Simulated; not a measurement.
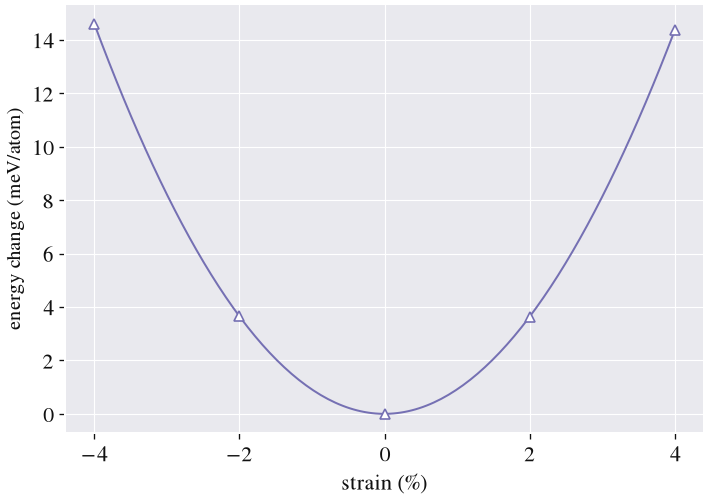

The figure shows the energy change against strain.

How it was computed, with an electronic-structure code: energy, stress and cell of a relaxed crystal along a series of strains, atoms and what the cell freedom names relaxed within the symmetry; stress is positive in compression; plane waves with PAW datasets, Γ-centred k mesh; energies extrapolated to zero smearing. Level: PBEsol, no spin polarisation.

> For which of these solids was it computed?
A. ScAl, Pm-3m (No. 221), 18.7 Å³/atom, strain kind isotropic
B. TiCo₂, Fd-3m (No. 227), 11.7 Å³/atom, strain kind biaxial ab
C. InGa₂N₃, Cmc2_1 (No. 36), 12.6 Å³/atom, strain kind uniaxial a
D. SiGe, P6_3mc (No. 186), 21.2 Å³/atom, strain kind uniaxial c

C, InGa₂N₃: energy change from 0.00 meV/atom to 14.60 meV/atom. The others give: TiCo₂, energy change from 0.00 meV/atom to 33.74 meV/atom; SiGe, energy change from 0.00 meV/atom to 11.42 meV/atom; ScAl, energy change from 0 meV/atom to 185 meV/atom.

For SiGe, limits of the calculation: a crossing between the sampled k points may be missed.

For TiCo₂, limits of the calculation: no spin polarisation, a magnetic state may lie lower.

Wall times: PBEsol single point (10 runs, 2 to 12 atoms), 2.7 to 52 s each; PBEsol cell relaxation (16 runs, 4 to 12 atoms), 44 s to 3.7 min each. They ran on 1 to 2 threads of various AMD EPYC, Arm Neoverse and Intel Xeon processors. This isn't a like-for-like benchmark. The hosts were shared, and the program was a development build.
